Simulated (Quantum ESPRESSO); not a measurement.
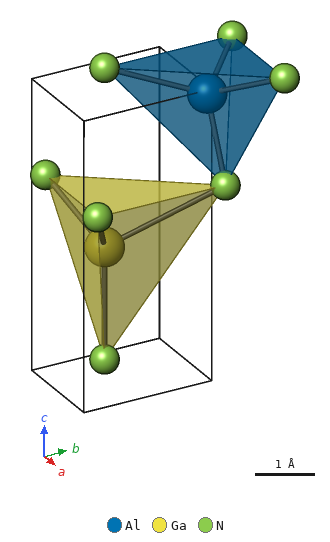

The structure as given in the input (polyhedral view of the cell of the calculation, seen slightly off an axis; polyhedra are completed across the faces of the cell). An atom can appear more than once, as a periodic image.

AlGaN$_{2}$: geometry relaxation

System: AlGaN$_{2}$ (P1, 4 atoms in the cell).
Method: Kohn-Sham DFT of a periodic cell, LDA, GBRV 1.5 LDA, no spin polarisation (Quantum ESPRESSO 7.5).

The structure derives from a Materials Project entry.

### Input
```python
import numpy as np
from ase.calculators.espresso import Espresso, EspressoProfile
from ase.io import read

atoms = read('POSCAR')

input_data = {
    'control': {'calculation': 'scf', 'prefix': 'pwscf', 'outdir': './tmp', 'tprnfor': True, 'tstress': True, 'disk_io': 'low'},
    'system': {'ecutwfc': 45.0, 'ecutrho': 360.0, 'nbnd': 24, 'occupations': 'smearing', 'smearing': 'fd', 'degauss': 0.00367493},
    'electrons': {'conv_thr': 8e-10, 'electron_maxstep': 120, 'mixing_beta': 0.5},
}
pseudopotentials = {'Ga': 'ga_lda_v1.4.uspp.F.UPF', 'Al': 'al_lda_v1.uspp.F.UPF', 'N': 'n_lda_v1.2.uspp.F.UPF'}
profile = EspressoProfile(command='pw.x', pseudo_dir='pseudo')
dft = Espresso(profile=profile, input_data=input_data, pseudopotentials=pseudopotentials, kpts=(4, 4, 2), koffset=(0, 0, 0))
atoms.calc = dft

from ase.optimize import BFGSLineSearch
done = BFGSLineSearch(atoms, trajectory='opt.traj').run(fmax=0.02, steps=30)
print('converged', done)
print(f'energy {atoms.get_potential_energy():.8f} eV')
print('forces (eV/A)')
print(np.round(atoms.get_forces(), 6))
print('stress (eV/A^3, Voigt)')
print(np.round(atoms.get_stress(), 8))
print(f'Fermi level {dft.get_fermi_level():.4f} eV')
```

### File POSCAR
```
AlGaN2
1.0
    3.1452826400      0.0000000000      0.0000000000
   -1.5726413200      2.7238946700      0.0000000000
    0.0000000000      0.0000000000      5.0968937300
Al Ga N
1 1 2
Direct
    0.9729713000      0.9752773300      0.9840751400
    0.6396379700      0.3086106600      0.4819855800
    0.6396379700      0.3086106600      0.0966150100
    0.0810860900      0.0741680200      0.6737242800
```

Command:
```bash
OMP_NUM_THREADS=1 python run.py
```

### What the program printed
```
Step[ FC]          Energy          fmax
BFGSLineSearch:    0[  0]    -6287.380046       8.7102
BFGSLineSearch:    1[  1]    -6288.455433       3.2013
BFGSLineSearch:    2[  3]    -6288.817102       1.7953
BFGSLineSearch:    3[  5]    -6288.931212       0.7867
BFGSLineSearch:    4[  6]    -6288.967860       0.4351
BFGSLineSearch:    5[  7]    -6288.979240       0.3802
BFGSLineSearch:    6[  8]    -6288.986625       0.1378
BFGSLineSearch:    7[  9]    -6288.987211       0.1007
BFGSLineSearch:    8[ 10]    -6288.987564       0.0218
BFGSLineSearch:    9[ 11]    -6288.987600       0.0101
converged True
energy -6288.98760017 eV
forces (eV/A)
[[ 0.002898  0.006096  0.007507]
 [ 0.00424   0.001005 -0.004   ]
 [-0.001732 -0.006942 -0.004078]
 [-0.005406 -0.000158  0.00057 ]]
stress (eV/A^3, Voigt)
[ 2.799922e-02  2.781926e-02  2.923781e-02  5.601000e-05  6.243000e-05
 -5.509000e-05]
Fermi level 10.3976 eV
```

### Trajectory as extended XYZ (Å, eV, eV/Å), 10 frames, from step=0 to step=9
```
4
Lattice="3.1453 0.0000 0.0000 -1.5726 2.7239 0.0000 0.0000 0.0000 5.0969" Properties=species:S:1:pos:R:3:forces:R:3 step=0 energy=-6287.38005
Al    1.5265    2.6566    5.0157   -0.4901  -0.7044   5.8230
Ga    1.5265    0.8406    2.4566    1.8449   0.9437   0.6776
N     1.5265    0.8406    0.4924    0.1901   0.1417   2.0630
N     0.1384    0.2020    3.4339   -1.5449  -0.3809  -8.5637
4
Lattice="3.1453 0.0000 0.0000 -1.5726 2.7239 0.0000 0.0000 0.0000 5.0969" Properties=species:S:1:pos:R:3:forces:R:3 step=1 energy=-6288.45543
Al    1.5153    2.6404    5.1494    0.4681   0.6862  -1.6919
Ga    1.5689    0.8623    2.4722    2.0025   1.5536   0.8927
N     1.5309    0.8439    0.5398   -0.0516  -0.1434   0.7601
N     0.1029    0.1933    3.2373   -2.4190  -2.0965   0.0391
4
Lattice="3.1453 0.0000 0.0000 -1.5726 2.7239 0.0000 0.0000 0.0000 5.0969" Properties=species:S:1:pos:R:3:forces:R:3 step=2 energy=-6288.81710
Al    1.5282    2.6595    5.1268    0.1553   0.2574  -0.9446
Ga    1.6480    0.9208    2.5066   -1.2311   0.9575   0.5400
N     1.5303    0.8398    0.5780    0.1333   0.2367  -0.0722
N     0.0114    0.1197    3.1873    0.9425  -1.4516   0.4768
4
Lattice="3.1453 0.0000 0.0000 -1.5726 2.7239 0.0000 0.0000 0.0000 5.0969" Properties=species:S:1:pos:R:3:forces:R:3 step=3 energy=-6288.93121
Al    1.5340    2.6690    5.1099    0.1398   0.1630  -0.4244
Ga    1.6262    0.9652    2.5324   -0.5317  -0.1573   0.0348
N     1.5352    0.8475    0.5885    0.1258   0.2674  -0.2986
N     0.0225    0.0581    3.1680    0.2662  -0.2730   0.6882
4
Lattice="3.1453 0.0000 0.0000 -1.5726 2.7239 0.0000 0.0000 0.0000 5.0969" Properties=species:S:1:pos:R:3:forces:R:3 step=4 energy=-6288.96786
Al    1.5462    2.6819    5.1058    0.1233   0.2764  -0.3127
Ga    1.6009    0.9470    2.5369   -0.1585  -0.1657  -0.0546
N     1.5486    0.8749    0.5718    0.0602   0.0072   0.0759
N     0.0222    0.0361    3.1842   -0.0250  -0.1179   0.2914
4
Lattice="3.1453 0.0000 0.0000 -1.5726 2.7239 0.0000 0.0000 0.0000 5.0969" Properties=species:S:1:pos:R:3:forces:R:3 step=5 energy=-6288.97924
Al    1.5696    2.7285    5.0887    0.0004  -0.2174   0.1366
Ga    1.5637    0.9083    2.5313    0.3225   0.0998   0.0488
N     1.5678    0.8941    0.5820    0.0323   0.2505  -0.1582
N     0.0169    0.0089    3.1967   -0.3552  -0.1329  -0.0272
4
Lattice="3.1453 0.0000 0.0000 -1.5726 2.7239 0.0000 0.0000 0.0000 5.0969" Properties=species:S:1:pos:R:3:forces:R:3 step=6 energy=-6288.98662
Al    1.5714    2.7204    5.0941    0.0140   0.0835   0.0003
Ga    1.5698    0.9115    2.5325    0.0916  -0.0770   0.0413
N     1.5719    0.9106    0.5744   -0.0055  -0.0807   0.0170
N     0.0049   -0.0027    3.1977   -0.1002   0.0742  -0.0587
4
Lattice="3.1453 0.0000 0.0000 -1.5726 2.7239 0.0000 0.0000 0.0000 5.0969" Properties=species:S:1:pos:R:3:forces:R:3 step=7 energy=-6288.98721
Al    1.5709    2.7227    5.0945    0.0085  -0.0100  -0.0001
Ga    1.5738    0.9099    2.5382    0.0080  -0.0102  -0.0998
N     1.5710    0.9056    0.5716    0.0042   0.0231   0.0780
N     0.0022    0.0016    3.1944   -0.0207  -0.0028   0.0220
4
Lattice="3.1453 0.0000 0.0000 -1.5726 2.7239 0.0000 0.0000 0.0000 5.0969" Properties=species:S:1:pos:R:3:forces:R:3 step=8 energy=-6288.98756
Al    1.5716    2.7229    5.0946    0.0027  -0.0010  -0.0143
Ga    1.5737    0.9088    2.5334   -0.0030   0.0054   0.0209
N     1.5715    0.9066    0.5756    0.0056   0.0098  -0.0128
N     0.0012    0.0016    3.1951   -0.0052  -0.0142   0.0061
4
Lattice="3.1453 0.0000 0.0000 -1.5726 2.7239 0.0000 0.0000 0.0000 5.0969" Properties=species:S:1:pos:R:3:forces:R:3 step=9 energy=-6288.98760
Al    1.5724    2.7238    5.0939    0.0029   0.0061   0.0075
Ga    1.5726    0.9078    2.5343    0.0042   0.0010  -0.0040
N     1.5726    0.9083    0.5752   -0.0017  -0.0069  -0.0041
N     0.0003   -0.0001    3.1953   -0.0054  -0.0002   0.0006
```

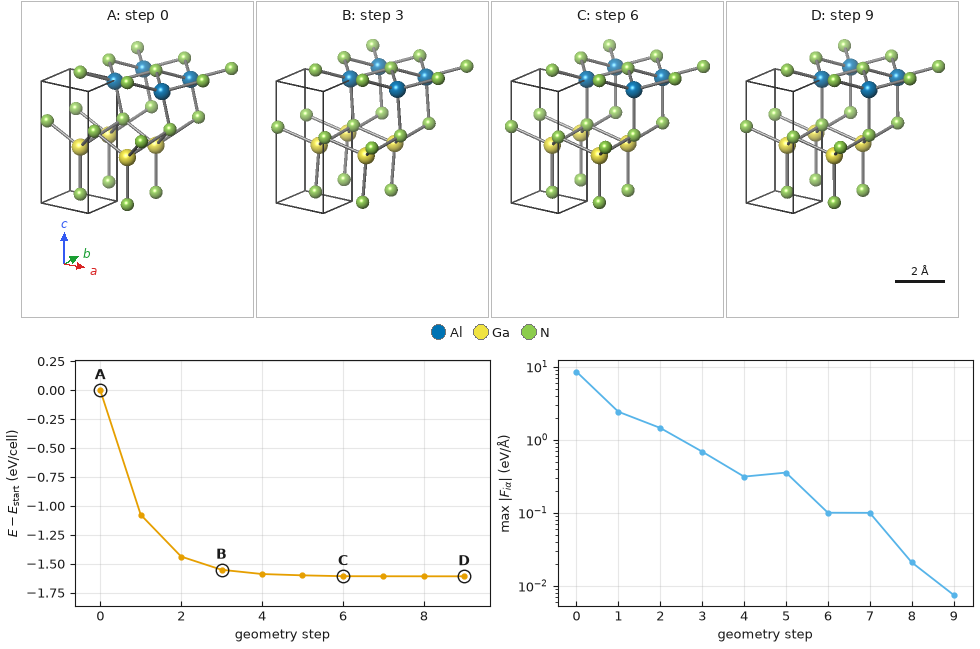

Frames of the relaxation (ball-and-stick view of the cell of the calculation, repeated 2 × 2 × 1, seen slightly off an axis) above the curves, on which the letters mark them (steps are counted from 0).

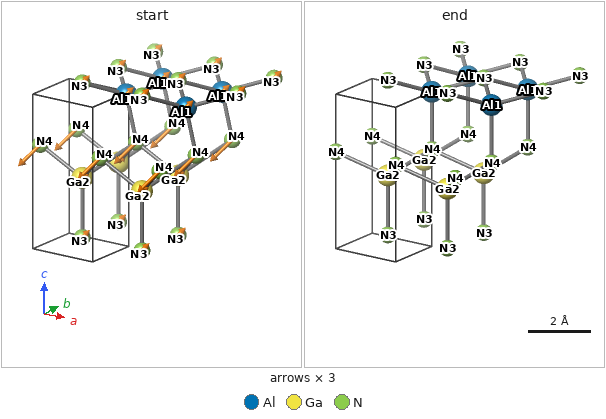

Before (left) and after (right) the relaxation, at one scale (ball-and-stick view of the cell of the calculation, repeated 2 × 2 × 1, seen slightly off an axis). The orange arrows give the displacements, magnified 3 times. N4 moves most: 0.34 Å. By element the largest moves are N 0.34 Å, Al 0.11 Å, Ga 0.11 Å. The cell stays as it was. Among the contacts that change: Ga2–N4 2.310 → 1.933 Å, Al1–N4 1.615 → 1.899 Å, Ga2–N3 1.964 → 1.959 Å. Among the angles that change: Al1–N4–Ga2 132.4° → 110.0°, N4–Ga2–N4 90.6° → 108.9°, Ga2–N4–Ga2 90.6° → 108.9°. The space group (tolerance 0.01 Å) goes from P1 (No. 1) to P3m1 (No. 156). The energy falls by 1.608 eV per cell of the calculation in 9 geometry steps. Largest force component: 8.6 eV/Å at the start, 0.0075 eV/Å at the end. (Atoms are counted from 1 in the order of the input.)

### Results in brief

```csv
quantity,value
outcome,converged
space group (tolerance 0.01 Å),P1 (1) → P3m1 (156)
electrons treated,32
free energy,−6288.9882 eV
Fermi energy,10.398 eV
gap on the k-point mesh,2.88 eV
pressure,−4.54 GPa
final volume,43.67 Å³
largest force (length of the vector) at the end,0.010 eV/Å
final cell,"a = 3.145 Å, b = 3.145 Å, c = 5.097 Å, α = 90.00°, β = 90.00°, γ = 120.00°"
hardware,"1 thread of Intel Xeon (Granite Rapids), 16 GiB of memory available, shared host"
wall time,2 min
peak memory,0.18 GiB
```

### Notes

Points of doubt noted for this run: coarse mesh.
